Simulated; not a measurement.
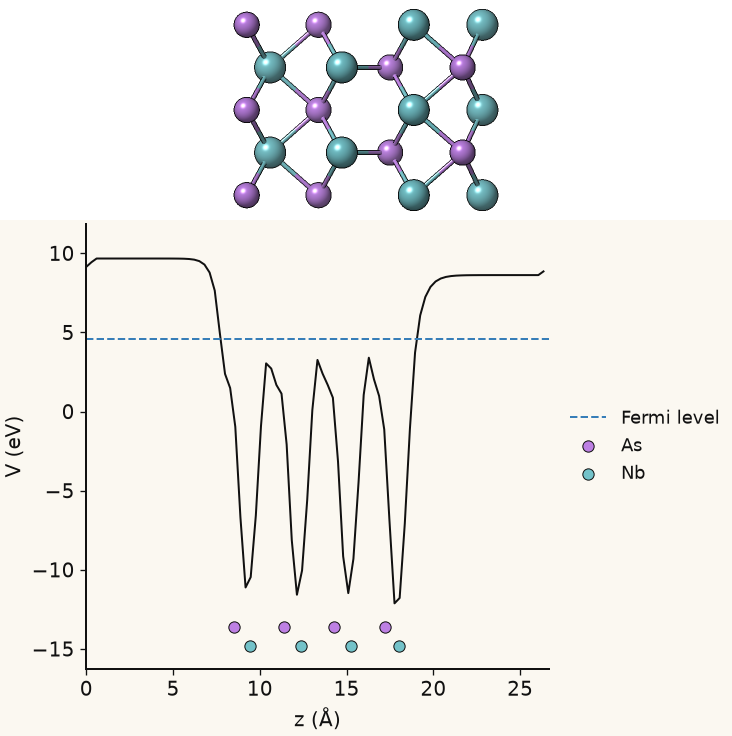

Plane-averaged electrostatic potential energy of an electron across the slab; circles at the bottom mark the heights of the atoms (positions after relaxation). The structure is drawn too.

System: a (001) slab cut from NbAs (I4_1md), ended by Nb above and As below, 8 atoms in the cell.

DFT PBEsol, scalar-relativistic, plane waves, PAW, no spin polarisation, 8×8×1 k mesh, 420 eV cutoff, Gaussian smearing of 0.1 eV.

Read off the work function of each face.

Answer. The work function is 4.03 eV at the right face and 5.08 eV at the left.

How thick are slab and vacuum?

Answer. The outermost atoms are 9.5 Å apart, which leaves 17.1 Å of vacuum in a cell 26.6 Å high.

Do the two faces differ, and what does that say about the slab's dipole?

Answer. The vacuum level is 1.05 eV higher at the left than at the right, so the slab carries a dipole along its normal; the ramp in the vacuum, at or near the edge of the plot, is the dipole correction that keeps each side flat.

A run of the PBEsol relaxation behind this (8 atoms in its input) took 1.7 min (wall time) on 2 threads of Arm Neoverse V2, with a peak memory of 0.79 GiB. The host was shared with other jobs. The program was a development build.
